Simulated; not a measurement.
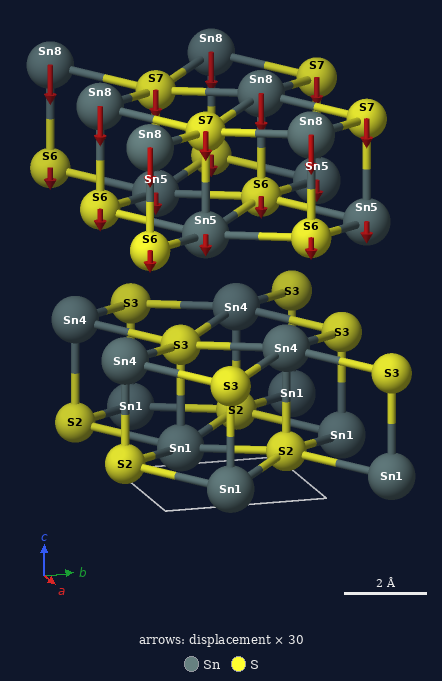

This is a constrained relaxation of a slab of composition SnS (cut from the Cmcm phase). The starting structure is drawn; red arrows show the displacements, magnified 30 times.

The picture is a ball-and-stick view of the cell of the calculation, outlined in the plane, without the vacuum, seen slightly off an axis.

Case: clean slab, lower half held. The slab is the (0 1 0) face of SnS. 4 atoms are held fixed.

All numbers below come from DFT PBE, scalar-relativistic, plane waves, PAW.

Input
```yaml
crystal:
  lattice:
    - [4.1181592738, 0.0, 0.0]
    - [0.0, 4.119073859, 0.0]
    - [0.0, 0.0, 25.7864391963]
  atoms:
    - { symbol: Sn, position: [0.5, 0.25, 0.3296306223] }
    - { symbol: S, position: [0.0, 0.75, 0.340355406] }
    - { symbol: S, position: [0.5, 0.25, 0.4304612291] }
    - { symbol: Sn, position: [0.0, 0.75, 0.4411860128] }
    - { symbol: Sn, position: [0.0, 0.25, 0.5588139872] }
    - { symbol: S, position: [0.5, 0.75, 0.5695387709] }
    - { symbol: S, position: [0.0, 0.25, 0.659644594] }
    - { symbol: Sn, position: [0.5, 0.75, 0.6703693777] }
basis:
  ecutwfc: 420
kpoints:
  mp_grid: { grid: [7, 7, 1] }
hamiltonian:
  xc: pbe
scf:
  occupations: { method: gaussian, width: 0.05 }
output:
  forces: true
  eigenvalues: true
  write_density: true
  write_potential: true
  elf: true
  volumetric_format: npy
relax:
  adjacent_minimum: "off"
  f_tol: 0.03
  max_steps: 70
  constraints: [{ sites: [0, 1, 2, 3] }]
efield:
  axis: 3
  dipole_correction: true
  ramp_width: 0.04
```

Command:
```bash
dft run input.yaml --threads 2 --pin off --max-ram 5120MiB --backend cpu --events-out ev --progress --plain --runs-dir out
```

Atoms of which element are displaced furthest, and by how much?

Answer. Tin: up to 0.034 Å, against 0.025 Å for sulfur.

Describe the change and its energy.

Answer. The energy falls by 0.9 meV per cell of the calculation in 2 geometry steps. The largest force component left free by the constraints goes from 0.096 to 0.004 eV/Å. The largest move is that of Sn8, 0.034 Å along the normal (−c). By element the largest moves are Sn 0.034 Å, S 0.025 Å. The cell stays as it was. Among the contacts that change: S6–Sn8 2.600 → 2.585 Å.

Run time: a run of the PBE relaxation behind this (8 atoms in its input) took 25 s of wall time on 2 threads of Intel Xeon 6975P-C (Granite Rapids), with a peak memory of 0.78 GiB. The host was shared with other jobs. The program was a development build.
